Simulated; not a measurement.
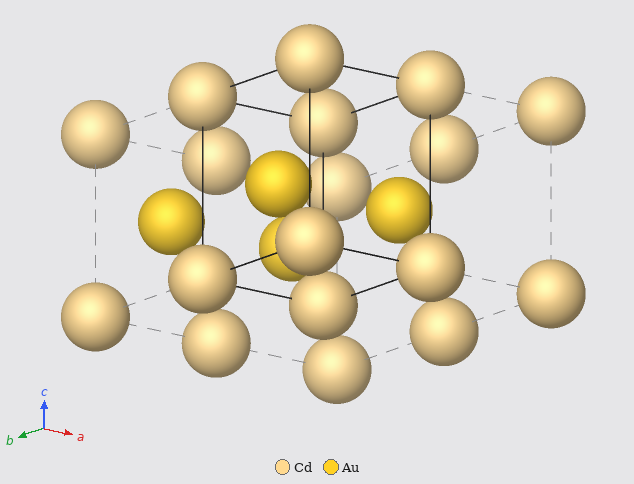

An orthographic spheres-only view of the structure, from a general direction. Solid lines give the conventional unit cell, repeated here 2×2×1 times. Cell: a = 2.998 Å, b = 2.998 Å, c = 4.739 Å, α = 90.00°, β = 90.00°, γ = 120.00°.

The solid is CdAu. It is primitive hexagonal, space group P-6m2 (No. 187). Cell content: 1 Cd, 1 Au, that is 1 formula unit. Each Cd has six Cd and six Au in an anticuboctahedral arrangement (about 3.0 Å to Cd, 2.9 Å to Au). Au is coordinated by six Cd and six Au in an anticuboctahedral arrangement (about 2.9 Å to Cd, 3.0 Å to Au).

The model was built from a structure listed in the Materials Project. The cell was then strained or its atoms displaced on purpose. It went into a calculation with the program.

Run time: the PBEsol single point behind this (2 atoms in its input) took 11 s of wall time on one thread (processor not recorded). The program was a development build.
